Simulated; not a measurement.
Start from this file.

```xyz
4
Lattice="3.8724 0.0000 0.0000 0.0000 3.8724 0.0000 0.0000 0.0000 3.8724" Properties=species:S:1:pos:R:3 pbc="T T T"
Fe    0.0000    0.0000    0.0000
Pt    0.0000    1.9362    1.9362
Pt    1.9362    0.0000    1.9362
Pt    1.9362    1.9362    0.0000
```

Q: Interpret the file: composition, symmetry and coordination.

A: The structure is one of FePt$_{3}$. The structure has Pm-3m (No. 221) symmetry and a primitive cubic lattice. It belongs to the family called Cu₃Au (L1₂) type. Counting shared atoms by their share gives 1 Fe, 3 Pt, or 4 atoms. The coordination shell of Fe holds twelve Pt in a cuboctahedral arrangement at 2.74 Å. The coordination shell of Pt holds eight Pt and four Fe in a cuboctahedral arrangement (2.74 Å to Pt, 2.74 Å to Fe). The bonds build a three-dimensional framework.

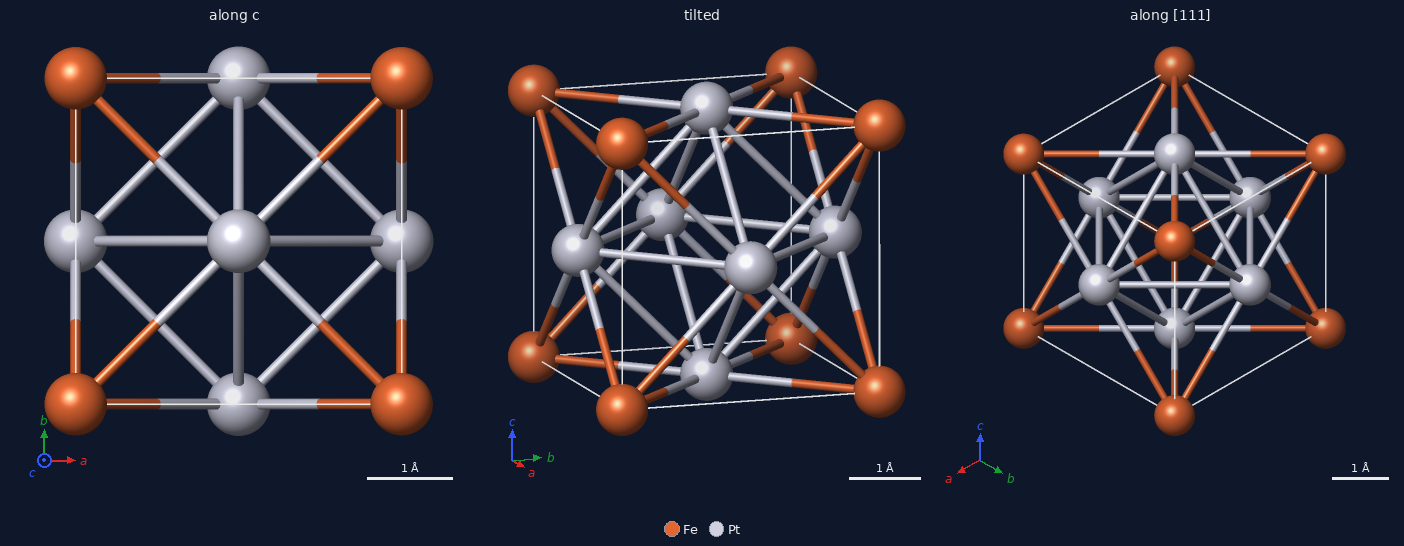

A ball-and-stick rendering, viewed along the c axis, slightly off an axis and along [111]. Thin lines show the conventional unit cell, with boundary atoms drawn in all their periodic places.

Provenance: a structure as deposited in the Crystallography Open Database. A relaxation with the program, DFT PBE+D3(BJ), scalar-relativistic, plane waves, PAW gave the geometry drawn.

A run of the PBE+D3(BJ) cell relaxation behind this (4 atoms in its input) took 68 s of wall time on one thread of Intel Xeon 6975P-C (Granite Rapids), with a peak memory of 0.65 GiB. The command was `dft run input.yaml --threads 1 --pin off --max-ram 2560MiB --backend cpu --events-out ev --progress --plain --runs-dir out`. The host was shared with other jobs. The program was a development build.
